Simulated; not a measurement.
Take the following structure.

```
Co O
1.0
     3.01600    0.00000    0.00000
     0.00000    3.01600    0.00000
     0.00000    0.00000   23.32175
Co O
4 4
Direct
  0.50000 0.50000 0.36180
  0.00000 0.00000 0.45215
  0.50000 0.50000 0.55068
  0.00000 0.00000 0.62925
  0.00000 0.00000 0.36180
  0.50000 0.50000 0.45215
  0.00000 0.00000 0.54199
  0.50000 0.50000 0.63820
```

What would you see if this were drawn?

The compound is CoO. Counting shared atoms by their share gives 4 Co, 4 O, or 8 atoms. With all contacts inside bonding distance counted, the coordination numbers are Co 5 to 6 (mean 5.5) and O 5 to 6 (mean 5.5). The bonds build CoO layers parallel to (001).

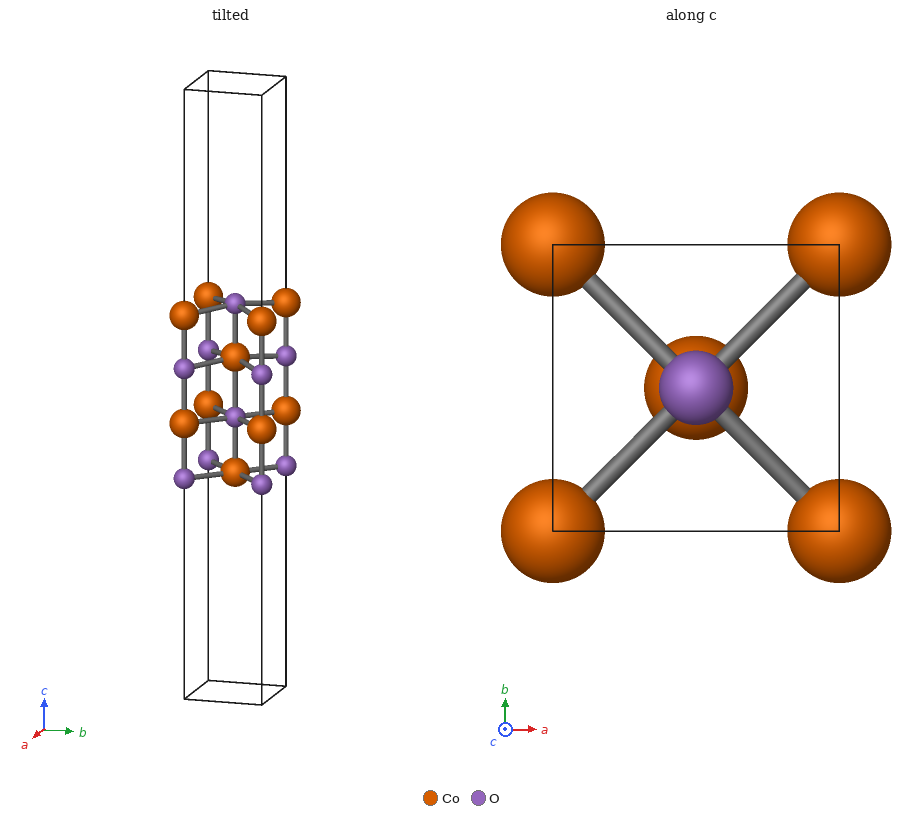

Ball-and-stick drawing of the structure, looking slightly off an axis and along the c axis. The simulation cell is outlined; an atom on or near a face, edge or corner is repeated at each equivalent position.

Provenance: a structure as deposited in the Crystallography Open Database, from which, or from its relaxed cell, a slab was cut. The atoms were relaxed in a fixed cell with the program, DFT PBE, scalar-relativistic, plane waves, PAW, but for four held in place.

A run of the PBE relaxation behind this (8 atoms in its input) took 8.7 min of wall time on 2 threads of Intel Xeon at 2.5 GHz (Skylake/Cascade Lake), with a peak memory of 0.8 GiB. The command was `dft run input.yaml --threads 2 --pin off --max-ram 5120MiB --backend cpu --events-out ev --progress --plain --runs-dir out`. The host was shared, so the time is rough. The program was a development build.
